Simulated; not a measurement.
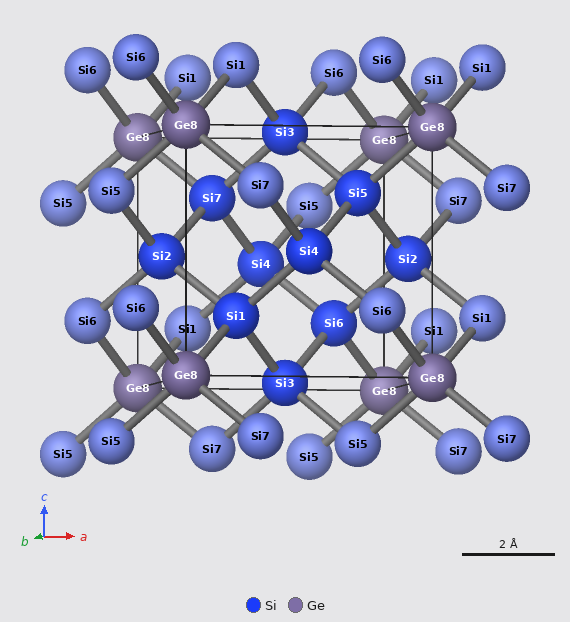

Fig. 1: The input geometry of run 1 (ball-and-stick view of the cell of the calculation, seen at an oblique angle; neighbours outside the cell are drawn fainter; atoms are numbered from 1 in the order of the input). An atom can appear more than once, as a periodic image. Near neighbours in the periodic cell (some may lie outside the picture): Si has 1 Ge at 2.41 Å and 3 Si at 2.37 Å; Si has 4 Si at 2.37 Å; Ge has 4 Si at 2.41 Å.

# GeSi7: one change and its effect

System: GeSi7 (P-43m, 8 atoms in the cell).
Method of run 1: DFT PBE, scalar-relativistic, plane waves, PAW, PAW set soft_1, no spin polarisation.

The structure derives from a Materials Project entry. Text and figures count atoms from 1; the logs count them from 0 in places.

### Input, run 1
```yaml
crystal:
  lattice:
    - [5.5004985677, 0.0, 0.0]
    - [0.0, 5.5004985677, 0.0]
    - [0.0, 0.0, 5.5004985677]
  atoms:
    - { symbol: Si, position: [0.2529043757, 0.2529043757, 0.2529043757] }
    - { symbol: Si, position: [0.0, 0.5, 0.5] }
    - { symbol: Si, position: [0.5, 0.5, 0.0] }
    - { symbol: Si, position: [0.5, 0.0, 0.5] }
    - { symbol: Si, position: [0.7470956243, 0.2529043757, 0.7470956243] }
    - { symbol: Si, position: [0.7470956243, 0.7470956243, 0.2529043757] }
    - { symbol: Si, position: [0.2529043757, 0.7470956243, 0.7470956243] }
    - { symbol: Ge, position: [0.0, 0.0, 0.0] }
basis:
  ecutwfc: 420
kpoints:
  mp_grid: { grid: [6, 6, 6] }
hamiltonian:
  xc: pbe
  pseudopotentials: { kind: paw, paw: { folder: soft_1 } }
scf:
  occupations: { method: gaussian, width: 0.05 }
output:
  forces: true
  stress: true
  eigenvalues: true
  write_density: true
  write_potential: true
  elf: true
  volumetric_format: npy
```

Launched with:
```bash
dft run input.yaml --threads 2 --pin off --max-ram 4096MiB --backend cpu --events-out ev --progress --plain --runs-dir out
```

Hardware: 2 threads of Intel Xeon (Granite Rapids), 32 GiB of memory available, shared host.

### Output, shortened to warnings, some set-up lines, iterations and results (run 1)
```
Basis set: ecut = 420 eV, 3239 PW (Γ), exchange–correlation on 80×80×80 points (8 copies of the dense FFT grid, shifted against one another)
Symmetry: 24 space group operations
k-points: 20 of 216 (time reversal used)
Initial density: superposition of atomic densities (chi_scale 0.1, normalization cell, long waves kept (reshape's long-wave potential 0.01 eV rms))
[...]
SCF iter   1: F=—  HF=-8746.229271 eV  |F-HF|=—  |Δ(HF+E_count)|=         —  Δρ=4.40e-2  dr2=2.97e0  ethr=3.10e-3  ⟨swp⟩=8.3  Hψ=3331  notcnv=0
SCF iter   2: F=—  HF=-8745.804540 eV  |F-HF|=—  |Δ(HF+E_count)|=   4.25e-1  Δρ=2.57e-2  dr2=1.05e0  ethr=3.10e-3  ⟨swp⟩=2.1  Hψ=832  notcnv=0  defer=34
SCF iter   3: F=—  HF=-8745.610661 eV  |F-HF|=—  |Δ(HF+E_count)|=   1.94e-1  Δρ=2.82e-3  dr2=1.49e-2  ethr=2.49e-3  ⟨swp⟩=3.1  Hψ=1038  notcnv=0  defer=45
SCF iter   4: F=—  HF=-8745.604575 eV  |F-HF|=—  |Δ(HF+E_count)|=   6.09e-3  Δρ=1.66e-3  dr2=5.48e-3  ethr=3.56e-5  ⟨swp⟩=2.0  Hψ=1034  notcnv=0  defer=63
SCF iter   5: F=—  HF=-8745.609150 eV  |F-HF|=—  |Δ(HF+E_count)|=   4.58e-3  Δρ=5.10e-4  dr2=5.69e-4  ethr=1.30e-5  ⟨swp⟩=2.0  Hψ=936  notcnv=0  defer=63
SCF iter   6: F=—  HF=-8745.610111 eV  |F-HF|=—  |Δ(HF+E_count)|=   9.61e-4  Δρ=7.42e-5  dr2=1.05e-5  ethr=1.35e-6  ⟨swp⟩=2.0  Hψ=837  notcnv=0  defer=63
SCF iter   7: F=—  HF=-8745.610315 eV  |F-HF|=—  |Δ(HF+E_count)|=   2.04e-4  Δρ=9.53e-6  dr2=9.99e-8  ethr=2.38e-10  ⟨swp⟩=16.1  Hψ=5316  notcnv=0
SCF iter   8: F=-8745.610316 eV  HF=-8745.610316 eV  |F-HF|=4.97e-9  |Δ(HF+E_count)|=   4.92e-7  Δρ=1.27e-6  dr2=2.46e-9  ethr=2.38e-10  ⟨swp⟩=7.0  Hψ=3643  notcnv=0
SCF 1 converged in 8 iterations: F = -8745.610316 eV  dr2 = 2.46e-9
SCF converged after 8 iterations
Free energy (F): -8745.610316 eV
Harris-Foulkes:  -8745.610316 eV  (|F-HF|=4.97e-9)
Internal energy: -8745.610316 eV  (E = F + TS)
E sigma→0 (E₀):  -8745.610316 eV
Fermi energy:    6.509870 eV
--- Per-component energies (eV) ---
  E_band       = -138.840612
  E_kinetic    = 374.489098
  E_local      = -2991.873288  (includes V_loc(G=0)·N_el)
  E_nonlocal   = 376.677866
  E_hartree    = 1401.258583
  E_xc         = -465.223309
  E_vxc        = -397.240320  (∫ρ·V_xc dr)
  E_paw        = -5594.578917  (= ΣΔE_a)
  E_vpaw       = -303.410773  (= ΣTr[D̂ρ^β])
  E_aug_tail   = 0.000292  (compensation charges beyond the density's cutoff)
  E_ewald      = -1846.360642
  E_smearing   = -0.000000  (= −TS)
  E_closure    = 0.000000  (closes the sum)
  Σ components = -8745.610316   (vs F -8745.610316, Δ=0.00e0)
--- Forces (eV/Å), atoms counted from 1 ---
  atom   1  Si     0.00317724     0.00317724     0.00317724
  atom   2  Si    -0.00000000    -0.00000000     0.00000000
  atom   3  Si    -0.00000000    -0.00000000     0.00000000
  atom   4  Si    -0.00000000     0.00000000     0.00000000
  atom   5  Si    -0.00317724     0.00317724    -0.00317724
  atom   6  Si    -0.00317724    -0.00317724     0.00317724
  atom   7  Si     0.00317724    -0.00317724    -0.00317724
  atom   8  Ge    -0.00000000     0.00000000     0.00000000
  max |Σ_I F_I| component: 5.74e-17 eV/Å
--- Stress (GPa, compression-positive) ---
        0.005205      -0.000000       0.000000
        0.000000       0.005205      -0.000000
       -0.000000      -0.000000       0.005205
  P = ⅓ Tr σ = 0.0052 GPa (0.052 kbar)
```

The input of run 2 differs as follows (lines with − go, lines with + come):
```diff
-  mp_grid: { grid: [6, 6, 6] }
+  mp_grid: { grid: [8, 8, 8] }
```

What does this change do to the results?

The free energy of run 2 is 0.12 meV per atom lower, which measures how much it depends on this numerical setting. The number of SCF iterations is the same. The irreducible k-points go from 20 to 35. On the same kind of shared host run 2 took about 1.6 times as long.

### Output, shortened to warnings, some set-up lines, iterations and results (run 2)
```
Basis set: ecut = 420 eV, 3239 PW (Γ), exchange–correlation on 80×80×80 points (8 copies of the dense FFT grid, shifted against one another)
Symmetry: 24 space group operations
k-points: 35 of 512 (time reversal used)
Initial density: superposition of atomic densities (chi_scale 0.1, normalization cell, long waves kept (reshape's long-wave potential 0.01 eV rms))
[...]
SCF iter   1: F=—  HF=-8746.230228 eV  |F-HF|=—  |Δ(HF+E_count)|=         —  Δρ=4.40e-2  dr2=2.97e0  ethr=3.10e-3  ⟨swp⟩=9.1  Hψ=5898  notcnv=0
SCF iter   2: F=—  HF=-8745.805327 eV  |F-HF|=—  |Δ(HF+E_count)|=   4.25e-1  Δρ=2.57e-2  dr2=1.05e0  ethr=3.10e-3  ⟨swp⟩=2.1  Hψ=1459  notcnv=0  defer=67
SCF iter   3: F=—  HF=-8745.611458 eV  |F-HF|=—  |Δ(HF+E_count)|=   1.94e-1  Δρ=2.81e-3  dr2=1.49e-2  ethr=2.49e-3  ⟨swp⟩=3.1  Hψ=1840  notcnv=0  defer=81
SCF iter   4: F=—  HF=-8745.605567 eV  |F-HF|=—  |Δ(HF+E_count)|=   5.89e-3  Δρ=1.66e-3  dr2=5.48e-3  ethr=3.55e-5  ⟨swp⟩=2.0  Hψ=1827  notcnv=0  defer=101
SCF iter   5: F=—  HF=-8745.610111 eV  |F-HF|=—  |Δ(HF+E_count)|=   4.54e-3  Δρ=5.10e-4  dr2=5.68e-4  ethr=1.30e-5  ⟨swp⟩=2.0  Hψ=1646  notcnv=0  defer=101
SCF iter   6: F=—  HF=-8745.611068 eV  |F-HF|=—  |Δ(HF+E_count)|=   9.58e-4  Δρ=7.46e-5  dr2=1.06e-5  ethr=1.35e-6  ⟨swp⟩=2.0  Hψ=1474  notcnv=0  defer=101
SCF iter   7: F=—  HF=-8745.611274 eV  |F-HF|=—  |Δ(HF+E_count)|=   2.06e-4  Δρ=9.57e-6  dr2=1.02e-7  ethr=2.38e-10  ⟨swp⟩=16.6  Hψ=9203  notcnv=0
SCF iter   8: F=-8745.611275 eV  HF=-8745.611275 eV  |F-HF|=5.33e-9  |Δ(HF+E_count)|=   5.04e-7  Δρ=1.29e-6  dr2=2.62e-9  ethr=2.38e-10  ⟨swp⟩=9.5  Hψ=7177  notcnv=0
SCF 1 converged in 8 iterations: F = -8745.611275 eV  dr2 = 2.62e-9
SCF converged after 8 iterations
Free energy (F): -8745.611275 eV
Harris-Foulkes:  -8745.611275 eV  (|F-HF|=5.33e-9)
Internal energy: -8745.611275 eV  (E = F + TS)
E sigma→0 (E₀):  -8745.611275 eV
Fermi energy:    6.509742 eV
--- Per-component energies (eV) ---
  E_band       = -138.847840
  E_kinetic    = 374.482949
  E_local      = -2991.862174  (includes V_loc(G=0)·N_el)
  E_nonlocal   = 376.676999
  E_hartree    = 1401.248804
  E_xc         = -465.224242
  E_vxc        = -397.240939  (∫ρ·V_xc dr)
  E_paw        = -5594.573261  (= ΣΔE_a)
  E_vpaw       = -303.401974  (= ΣTr[D̂ρ^β])
  E_aug_tail   = 0.000292  (compensation charges beyond the density's cutoff)
  E_ewald      = -1846.360642
  E_smearing   = -0.000000  (= −TS)
  E_closure    = 0.000000  (closes the sum)
  Σ components = -8745.611275   (vs F -8745.611275, Δ=0.00e0)
--- Forces (eV/Å), atoms counted from 1 ---
  atom   1  Si     0.00327486     0.00327486     0.00327486
  atom   2  Si    -0.00000000     0.00000000    -0.00000000
  atom   3  Si    -0.00000000     0.00000000     0.00000000
  atom   4  Si    -0.00000000     0.00000000    -0.00000000
  atom   5  Si    -0.00327486     0.00327486    -0.00327486
  atom   6  Si    -0.00327486    -0.00327486     0.00327486
  atom   7  Si     0.00327486    -0.00327486    -0.00327486
  atom   8  Ge    -0.00000000     0.00000000     0.00000000
  max |Σ_I F_I| component: 6.53e-17 eV/Å
--- Stress (GPa, compression-positive) ---
        0.005899      -0.000000       0.000000
        0.000000       0.005899      -0.000000
        0.000000      -0.000000       0.005899
  P = ⅓ Tr σ = 0.0059 GPa (0.059 kbar)
```

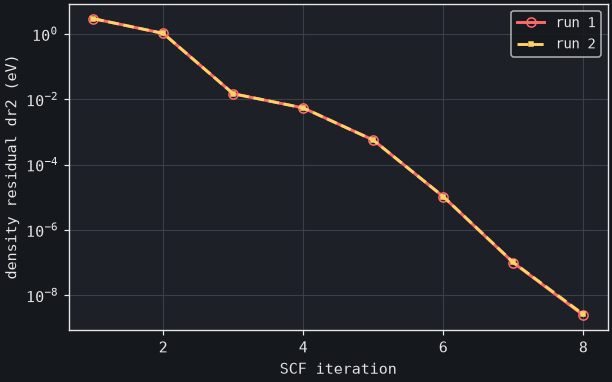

Fig. 2: Convergence of the two runs: density residual dr2 against the SCF iteration. Run 1 takes 8 iterations in all, and run 2 takes 8.

### The two runs side by side

| quantity | run 1 | run 2 |
| --- | --- | --- |
| outcome | converged | converged |
| free energy per atom (eV) | −1093.2013 | −1093.2014 |
| gap on the mesh (eV) | 0.42 | 0.42 |
| pressure (GPa) | 0.01 | 0.01 |
| largest force (eV/Å) | 0.006 | 0.006 |
| SCF iterations | 8 | 8 |
| irreducible k-points | 20 | 35 |
| plane waves at Γ | 3239 | 3239 |
| wall time (shared host) | 4.6 s | 7.2 s |
